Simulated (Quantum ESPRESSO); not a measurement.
## A series of single points on FeP$_{2}$

System: FeP$_{2}$ (Pnnm, 6 atoms in the cell).
Method: Kohn-Sham DFT of a periodic cell, PBEsol, GBRV 1.5 PBEsol, spin-polarised (Quantum ESPRESSO 7.5).

The 7 runs differ only in the geometry, by an even scaling of the cell at fixed fractional positions. The structure derives from a Materials Project entry.

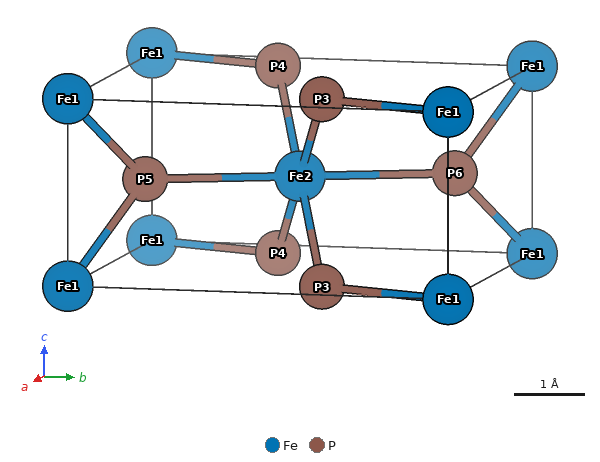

Figure 1. The structure of run 4 (ball-and-stick view of the cell of the calculation, seen slightly off an axis; atoms are numbered from 1 in the order of the input). An atom can appear more than once, as a periodic image.

**Input of run 4**
```
&CONTROL
  calculation = 'scf'
  prefix = 'pwscf'
  outdir = './tmp'
  pseudo_dir = './pseudo'
  tstress = .true.
  disk_io = 'nowf'
/
&SYSTEM
  ibrav = 0
  nat = 6
  ntyp = 2
  ecutwfc = 56
  ecutrho = 448
  nbnd = 39
  occupations = 'smearing'
  smearing = 'fd'
  degauss = 0.00367493
  nspin = 2
  starting_magnetization(1) = 0.1875
  starting_magnetization(2) = 0
/
&ELECTRONS
  conv_thr = 1.2d-09
  electron_maxstep = 120
  mixing_beta = 0.3
/
ATOMIC_SPECIES
Fe    55.8450 fe_pbesol_v1.5.uspp.F.UPF
P     30.9738 p_pbesol_v1.5.uspp.F.UPF
CELL_PARAMETERS angstrom
   4.9182237300    0.0000000000    0.0000000000
   0.0000000000    5.6270302300    0.0000000000
   0.0000000000    0.0000000000    2.7153652800
ATOMIC_POSITIONS crystal
Fe     0.0000000000    0.0000000000    0.0000000000
Fe     0.5000000000    0.5000000000    0.5000000000
P      0.8290004600    0.6305996500    0.0000000000
P      0.1709995400    0.3694003500    0.0000000000
P      0.6709995400    0.1305996500    0.5000000000
P      0.3290004600    0.8694003500    0.5000000000
K_POINTS automatic
6 5 10 0 0 0
```

Command:
```bash
OMP_NUM_THREADS=1 mpirun -n 2 pw.x -nk 2 -in pw.in > pw.out
```

Run 3 differs from it as follows:
```diff
-   4.9182237300    0.0000000000    0.0000000000
-   0.0000000000    5.6270302300    0.0000000000
-   0.0000000000    0.0000000000    2.7153652800
+   4.8852145225    0.0000000000    0.0000000000
+   0.0000000000    5.5892637885    0.0000000000
+   0.0000000000    0.0000000000    2.6971408028
```

**Results, with one run withheld**

```tsv
run	volume per atom (Å³)	free energy per atom, from the lowest run given (meV)	pressure (GPa)	gap on the mesh (eV)
1	11.773	14.19	10.15	0.45
2	12.024	2.29	5.15	0.44
3	12.274	?	?	?
4	12.525	0.00	−3.37	0.41
5	12.775	8.11	−6.96	0.39
6	13.026	21.54	−10.17	0.38
7	13.276	39.70	−13.03	0.37
```

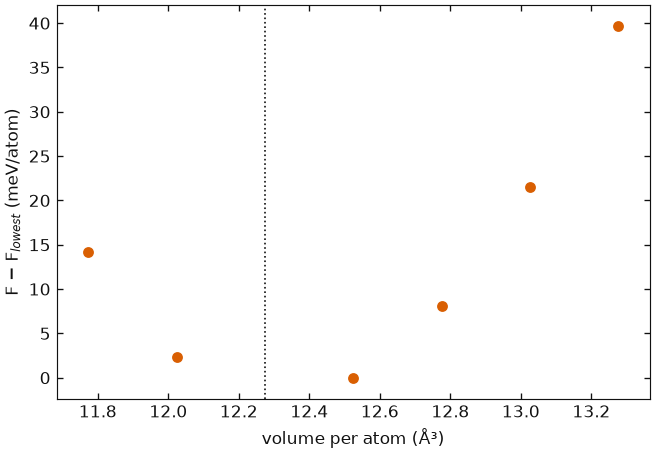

Figure 2. Free energy per atom of the runs given; the dotted line marks run 3.

Fit the runs given and predict run 3.

A cubic polynomial in V^(−2/3) (the Birch–Murnaghan form), fitted to the 6 runs given, misses them by at most 0.01 meV per atom. With x = V^(−2/3) − 0.18519 Å⁻², it reads F = 0.51345 − 2351.1 x + 4.9914e+05 x² + 6.0184e+05 x³ (meV per atom). At run 3 it gives −2.17 meV per atom, and the run itself gives −2.17. The slope of the fit gives a pressure −dF/dV of 0.66 GPa there, and the run prints 0.66 GPa. The fit has its minimum at 12.313 Å³ per atom, where V d²F/dV² gives 205 GPa. Cell shape and fractional positions are held, so this is the stiffness under even scaling; the relaxed bulk modulus wasn't computed. The gap on the mesh goes, without turning, from 0.45 eV in run 1 to 0.37 eV in run 7; run 3 has 0.42 eV. These are gaps of this functional on this mesh, which can miss the band edges; they aren't the measured gap.

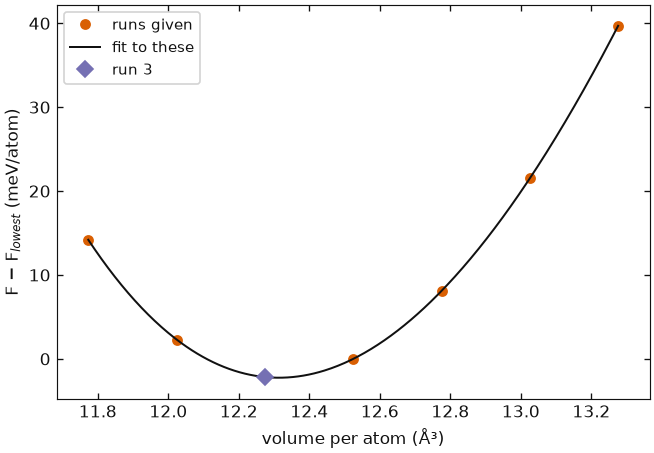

Figure 3. The fit and the withheld run.

**Some lines of the output (run 3)**
```
[...]
     total energy              =    -562.60963666 Ry
     total energy              =    -562.61156752 Ry
     total energy              =    -562.61190107 Ry
     total energy              =    -562.61200277 Ry
     total energy              =    -562.61200431 Ry
     total energy              =    -562.61200643 Ry
     total energy              =    -562.61200711 Ry
     total energy              =    -562.61200718 Ry
     total energy              =    -562.61200720 Ry
     the Fermi energy is    13.8941 ev
!    total energy              =    -562.61200722 Ry
     The total energy is F=E-TS. E is the sum of the following terms:
     Computing stress (Cartesian axis) and pressure
          total   stress  (Ry/bohr**3)                   (kbar)     P=        6.56
```

Timing: 7 timed runs behind this (PBEsol single point; inputs of 6 atoms) took 4 to 7.1 min of wall time each (median 5.2 min), on 2 MPI ranks of Intel Xeon Platinum 8488C (Sapphire Rapids). The hosts were shared, so the times are rough.
